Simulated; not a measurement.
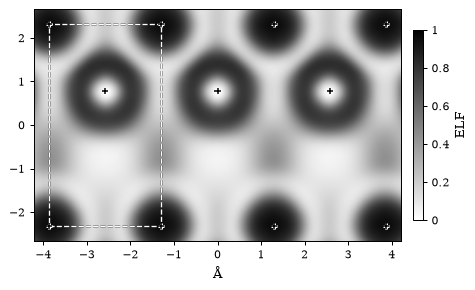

The electron localisation function on a plane through atoms (crosses mark nuclei in the plane).

Level of theory: Kohn-Sham DFT of a periodic cell, LDA, built-in PAW.

Candidates:
A. CrN, a = 2.67 Å, b = 2.67 Å, c = 2.58 Å, α = 90.00°, β = 90.00°, γ = 120.00°. Space group P-6m2; a structure from a database of computed crystals, not necessarily the ambient phase; computed pressure about −17 GPa in this cell; the program warned that a starting moment wasn't kept; spin-polarised, but the moments vanished.
B. HfS$_{3}$, a = 5.13 Å, b = 3.60 Å, c = 9.17 Å, α = 90.00°, β = 97.56°, γ = 90.00°. Space group P2₁/m; a structure from a database of computed crystals, not necessarily the ambient phase; computed pressure about −4 GPa in this cell.

> Which candidate gave the map?

Candidate A: CrN on the (110) plane of the conventional cell, which holds Cr and N. Cr–N (2.01 Å): the ELF peaks at about 0.80 in the valence shell of N, 0.7 Å from its nucleus, and is about 0.25 at the midpoint (no shared electron pair shows on this line).

Wall times: LDA single point (8 atoms), 7.8 s on 4 threads; LDA band structure (2 atoms), 8.1 s on 2 threads. They ran on Arm Neoverse V1. Each time covers all that its run computed. The hosts were shared, so the times are rough. The program was a development build.
